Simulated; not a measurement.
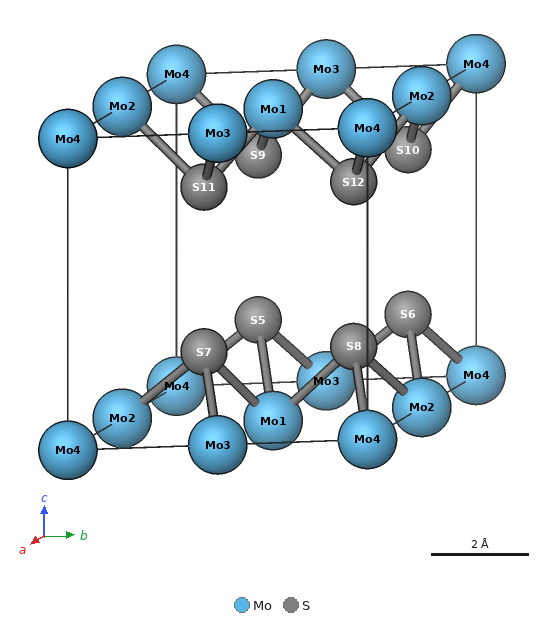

The input geometry of run A (ball-and-stick view of the cell of the calculation, seen slightly off an axis; atoms are numbered from 1 in the order of the input). Near neighbours in the crystal (not all of them lie inside the picture): Mo has 6 S at 2.26 to 2.60 Å; S has 3 Mo at 2.26 to 2.60 Å.

# Mending a single-point calculation on MoS2

System: MoS2 (Cm, 12 atoms in the cell).
Method of run A: DFT, PBE, dispersion d3bj, plane waves, PAW.

The structure derives from a Materials Project entry. Text and figures count atoms from 1; the logs count them from 0 in places.

## The input, run A
```yaml
crystal:
  lattice:
    - [6.299447994, 1.0e-10, 0.0]
    - [-3.1497239971, 5.4554819926, 0.0]
    - [0.0, 0.0, 6.6475426602]
  atoms:
    - { symbol: Mo, position: [0.5277748299, 0.5138874149, -0.0196370189] }
    - { symbol: Mo, position: [0.5, 0.0, 0.0] }
    - { symbol: Mo, position: [0.0, 0.5, 0.0] }
    - { symbol: Mo, position: [0.0, 0.0, 0.0] }
    - { symbol: S, position: [0.1666666667, 0.3333333333, 0.2356692374] }
    - { symbol: S, position: [0.1666666667, 0.8333333333, 0.2356692374] }
    - { symbol: S, position: [0.6666666667, 0.3333333333, 0.2356692374] }
    - { symbol: S, position: [0.6666666667, 0.8333333333, 0.2356692374] }
    - { symbol: S, position: [0.1666666667, 0.3333333333, 0.7643307626] }
    - { symbol: S, position: [0.1666666667, 0.8333333333, 0.7643307626] }
    - { symbol: S, position: [0.6666666667, 0.3333333333, 0.7643307626] }
    - { symbol: S, position: [0.6666666667, 0.8333333333, 0.7643307626] }
basis:
  ecutwfc: "20 eV"
kpoints:
  mp_grid: { grid: [6, 6, 4] }
hamiltonian:
  xc: pbe
  dispersion: d3bj
scf:
  occupations: { method: gaussian, width: 0.05 }
  max_iter: 100
output:
  forces: true
  eigenvalues: true
  stress: true
```

Command:
```bash
dft run input.yaml --threads 1 --pin off --max-ram 2560MiB --backend cpu --events-out ev --progress --plain --runs-dir out
```

Hardware: 1 thread of AMD EPYC (Zen 5), 32 GiB of memory available, shared host.

## Output (run A)
```
Error: inconsistent input (basis.ecutwfc, kpoints): the smallest per-k basis holds n_pw = 40 plane waves (k-point 2, counted from 0 among those solved) but the deck needs at least 53 band(s) per channel, and no run solves more bands than the smallest per-k basis has plane waves; raise basis.ecutwfc until the smallest per-k basis, which caps the automatic band count, holds at least 53 plane waves
```

> What went wrong, and how is the input to be mended?

The input was spoiled on purpose: a cutoff far too low (`basis.ecutwfc`). The plane-wave basis is far from complete, so energies, forces and above all the stress are wrong. The program refused the input: “inconsistent input (basis.ecutwfc, kpoints): the smallest per-k basis holds n_pw = 40 plane waves (k-point 2, counted from 0 among those solved) but the deck needs at least 53 band(s) per channel, and no run solves more bands than the smallest per-k basis has plane waves …”

A run of the same system that converges differs from this input as follows (lines with − go, lines with + come):
```diff
-  ecutwfc: "20 eV"
+  ecutwfc: 420
-  max_iter: 100
```

## Output, shortened to warnings, some set-up lines, iterations and results (run B)
```
Basis set: ecut = 420 eV, 4487 PW (Γ), exchange–correlation on 90×90×90 points (8 copies of the dense FFT grid, shifted against one another)
Symmetry: 2 space group operations
k-points: 47 of 144 (time reversal used)
Initial density: superposition of atomic densities (neutral atoms: chi_scale 0, normalization atom), corrected by the library's trained network
[...]
SCF iter   1: F=—  HF=-27055.272985 eV  |F-HF|=—  |Δ(HF+E_count)|=         —  Δρ=5.71e-3  dr2=3.91e-2  ethr=1.77e-3  ⟨swp⟩=6.6  Hψ=12388  notcnv=0
SCF iter   2: F=—  HF=-27055.287288 eV  |F-HF|=—  |Δ(HF+E_count)|=   1.43e-2  Δρ=3.23e-3  dr2=9.68e-3  ethr=3.76e-5  ⟨swp⟩=2.1  Hψ=5466  notcnv=0  defer=33
SCF iter   3: F=—  HF=-27055.297279 eV  |F-HF|=—  |Δ(HF+E_count)|=   9.99e-3  Δρ=1.14e-3  dr2=6.29e-3  ethr=9.31e-6  ⟨swp⟩=2.0  Hψ=4320  notcnv=0  defer=10
SCF iter   4: F=—  HF=-27055.297156 eV  |F-HF|=—  |Δ(HF+E_count)|=   1.23e-4  Δρ=2.64e-4  dr2=2.78e-4  ethr=6.05e-6  ⟨swp⟩=2.0  Hψ=3990  notcnv=0  defer=10
SCF iter   5: F=—  HF=-27055.297276 eV  |F-HF|=—  |Δ(HF+E_count)|=   1.20e-4  Δρ=2.56e-4  dr2=3.76e-4  ethr=2.67e-7  ⟨swp⟩=2.0  Hψ=4110  notcnv=0  defer=10
SCF iter   6: F=—  HF=-27055.297279 eV  |F-HF|=—  |Δ(HF+E_count)|=   2.89e-6  Δρ=9.45e-5  dr2=6.17e-5  ethr=2.67e-7  ⟨swp⟩=2.0  Hψ=3961  notcnv=0  defer=10
SCF iter   7: F=—  HF=-27055.297034 eV  |F-HF|=—  |Δ(HF+E_count)|=   2.45e-4  Δρ=3.19e-5  dr2=5.70e-6  ethr=5.94e-8  ⟨swp⟩=2.0  Hψ=3907  notcnv=0  defer=14
SCF iter   8: F=—  HF=-27055.297039 eV  |F-HF|=—  |Δ(HF+E_count)|=   5.04e-6  Δρ=2.27e-5  dr2=2.86e-6  ethr=5.48e-9  ⟨swp⟩=2.0  Hψ=4398  notcnv=0  defer=22
SCF iter   9: F=—  HF=-27055.297039 eV  |F-HF|=—  |Δ(HF+E_count)|=   1.91e-7  Δρ=6.07e-6  dr2=1.02e-7  ethr=9.62e-11  ⟨swp⟩=7.1  Hψ=13019  notcnv=0
SCF iter  10: F=-27055.297039 eV  HF=-27055.297039 eV  |F-HF|=1.17e-8  |Δ(HF+E_count)|=   8.49e-8  Δρ=1.77e-6  dr2=7.23e-9  ethr=9.62e-11  ⟨swp⟩=4.0  Hψ=9258  notcnv=0
SCF 1 converged in 10 iterations: F = -27055.297039 eV  dr2 = 7.23e-9
SCF converged after 10 iterations
Free energy (F): -27055.297039 eV
Harris-Foulkes:  -27055.297039 eV  (|F-HF|=1.17e-8)
Internal energy: -27055.297039 eV  (E = F + TS)
E sigma→0 (E₀):  -27055.297039 eV
Fermi energy:    10.169909 eV
--- Per-component energies (eV) ---
  E_band       = -727.855905
  E_kinetic    = 2629.088169
  E_local      = -9271.578537  (includes V_loc(G=0)·N_el)
  E_nonlocal   = 797.410507
  E_hartree    = 3676.592568
  E_xc         = -1515.605878
  E_vxc        = -1622.063981  (∫ρ·V_xc dr)
  E_paw        = -17606.550252  (= ΣΔE_a)
  E_vpaw       = -613.897637  (= ΣTr[D̂ρ^β])
  E_aug_tail   = 0.000167  (compensation charges beyond the density's cutoff)
  E_ewald      = -5759.882066
  E_disp       = -4.771718  (pairwise vdW)
  E_smearing   = -0.000000  (= −TS)
  E_closure    = -0.000000  (closes the sum)
  Σ components = -27055.297039   (vs F -27055.297039, Δ=0.00e0)
--- Forces (eV/Å), atoms counted from 1 ---
  atom   1  Mo    -3.22453075    -1.86168370     3.56125379
  atom   2  Mo     0.06491920     0.03748112     0.22263249
  atom   3  Mo     0.37798367     0.01827988     0.13853611
  atom   4  Mo     0.20482268     0.31820352     0.13853611
  atom   5  S      0.73631082     0.42510925    -0.76908755
  atom   6  S     -0.05102315    -0.02945823    -0.08194123
  atom   7  S      0.06752345     0.18756606    -0.31791494
  atom   8  S      0.19619870    -0.03530601    -0.31791494
  atom   9  S      0.31684712     0.18293177    -0.13178777
  atom  10  S     -0.01320931    -0.00762640    -0.10028410
  atom  11  S      1.14979413    -0.46249663    -1.17099775
  atom  12  S      0.17436323     1.22699924    -1.17099775
  max |Σ_I F_I| component: 3.25e-5 eV/Å
--- Stress (GPa, compression-positive) ---
        0.457239      -0.690722      -0.455673
       -0.690722       1.254816      -0.263083
       -0.455673      -0.263083       0.803259
  P = ⅓ Tr σ = 0.8384 GPa (8.384 kbar)
```

## The two runs side by side

| quantity | run A | run B |
| --- | --- | --- |
| outcome | refused | converged |
| free energy per atom (eV) | – | −2254.6081 |
| gap on the mesh (eV) | – | 0.93 |
| pressure (GPa) | – | 0.84 |
| volume per atom (Å³) | – | 19.04 |
| largest force (eV/Å) | – | 5.152 |
| SCF iterations | – | 10 |
| irreducible k-points | – | 47 |
| plane waves at Γ | – | 4487 |
